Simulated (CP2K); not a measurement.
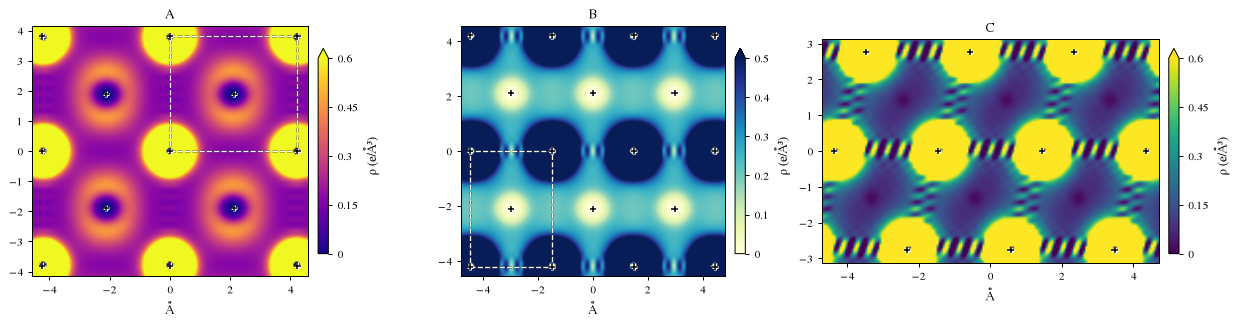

The valence pseudo-density of 3 systems, each on a plane through atoms (crosses mark nuclei in the plane).

These are results of Kohn-Sham DFT of a periodic cell, PBE, GTH-PBE with UZH-TZVP basis (CP2K 2026.2), not measurements.

System 1: TiSi, the (100) plane of the conventional cell. Space group Cmmm; a cell that goes back to a database of computed crystals (as listed there, or changed since), not necessarily the ambient phase.

System 2: AlRh, the (101) plane of the conventional cell. Space group Pm-3m; a cell that goes back to a database of computed crystals (as listed there, or changed since), not necessarily the ambient phase; computed pressure about 6 GPa in this cell.

System 3: CuO, the (001) plane of the conventional cell. Space group P1; changed on purpose from its base cell (atoms moved at random by about 0.05 A); not relaxed (largest force 1.4 eV/Å); computed pressure about 10 GPa in this cell.

```cif
data_structure
_symmetry_space_group_name_H-M 'P 1'
_symmetry_Int_Tables_number 1
_cell_length_a 2.9040
_cell_length_b 2.9040
_cell_length_c 5.1321
_cell_angle_alpha 82.219
_cell_angle_beta 82.219
_cell_angle_gamma 72.316
_cell_volume 40.65
loop_
_atom_site_label
_atom_site_type_symbol
_atom_site_fract_x
_atom_site_fract_y
_atom_site_fract_z
_atom_site_occupancy
Cu1 Cu 0.98790 0.51640 0.99524 1
Cu2 Cu 0.49486 0.99258 0.49728 1
O1 O 0.43408 0.58828 0.26099 1
O2 O 0.58945 0.42012 0.75814 1
```

Match each panel to its system.

Answer. Panel A is system 1, TiSi: the plane holds Ti and Si. Ti–Si (2.85 Å): ρ at the midpoint is about 0.23 e/Å³. Panel B is system 2, AlRh: the plane holds Rh and Al. Al–Rh (2.58 Å): ρ is about 0.36 e/Å³ halfway. Panel C is system 3, CuO: the plane holds Cu.

Time and hardware: 3 timed runs behind this (PBE single point; inputs of 2 to 4 atoms) needed 84 s to 2.7 min of wall time each, on 1 to 2 threads or MPI ranks of Arm Neoverse V1 or Arm Neoverse V2. Launch command of the longest: `OMP_NUM_THREADS=1 mpirun -n 2 cp2k.psmp -i cuo_scf.inp -o cuo_scf.out`. The hosts were shared with other jobs, which can slow a run.
